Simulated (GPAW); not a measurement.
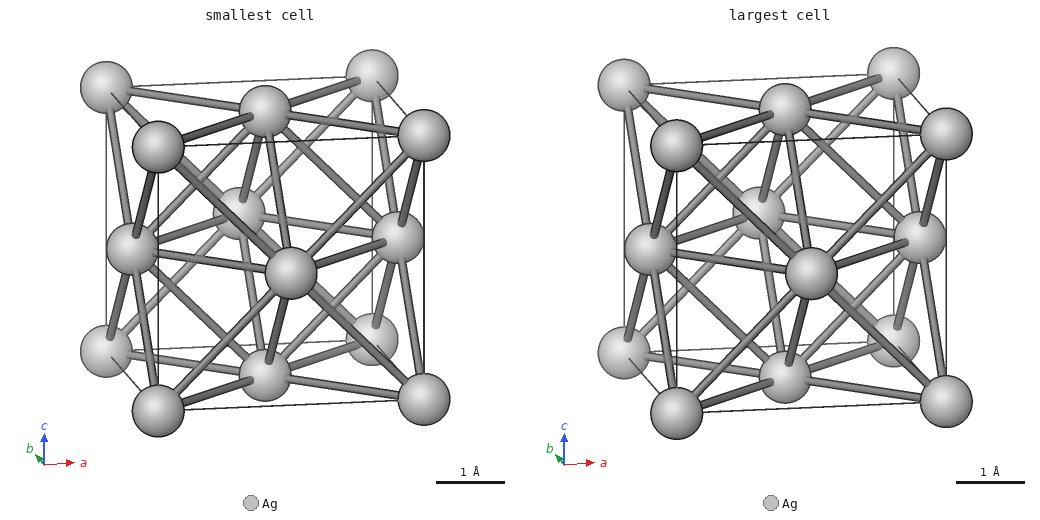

Ag, face-centred cubic (Cu type), space group Fm-3m (No. 225), relaxed (cell and atoms, zero pressure) with five choices of dispersion term on top of PBEsol; the smallest and the largest of the relaxed conventional cells are drawn to one scale (sticks follow a distance rule). The start was a structure as deposited in the Crystallography Open Database.

Alike in all runs: GPAW 26.7.0; functional PBEsol; potentials PAW data sets generated in the run's folder for this functional; cutoff 600 eV; k mesh 11 × 11 × 11 on the run's cell of 1 atom; occupations fermi-dirac, width 0.05 eV; no spin polarisation; no spin-orbit coupling. All runs are metallic.

| level | volume (Å³/atom) | a (Å) |
| --- | --- | --- |
| D3 | 16.03 | 4.002 |
| D3(BJ) | 15.91 | 3.992 |
| D4 | ? | ? |
| none | 16.60 | 4.050 |
| D3(BJ)-ATM | 16.07 | 4.006 |

> Fill in the row of D4.

Volume 16.21 Å³/atom; a 4.018 Å. That is between D3(BJ)-ATM and none in volume.

> Order the levels by the relaxed volume, smallest first.

D3(BJ) (15.91 Å³/atom), D3 (16.03 Å³/atom), D3(BJ)-ATM (16.07 Å³/atom), D4 (16.21 Å³/atom), none (16.60 Å³/atom). Rows within a few tenths of a per cent can't be told apart.

Caveat: later steps reuse the first step's grids; pairwise dispersion terms can overbind metals strongly.

Run times: 5 timed runs behind this took 32 to 43 s of wall time each (median 34 s), on one thread of Intel Xeon Platinum 8488C (Sapphire Rapids). For example: PBEsol cell relaxation, 32 s; PBEsol+D3 cell relaxation, 34 s; PBEsol+D3(BJ) cell relaxation, 34 s; PBEsol+D4 cell relaxation, 43 s. Each time covers all that its run computed. The hosts were shared with other jobs.
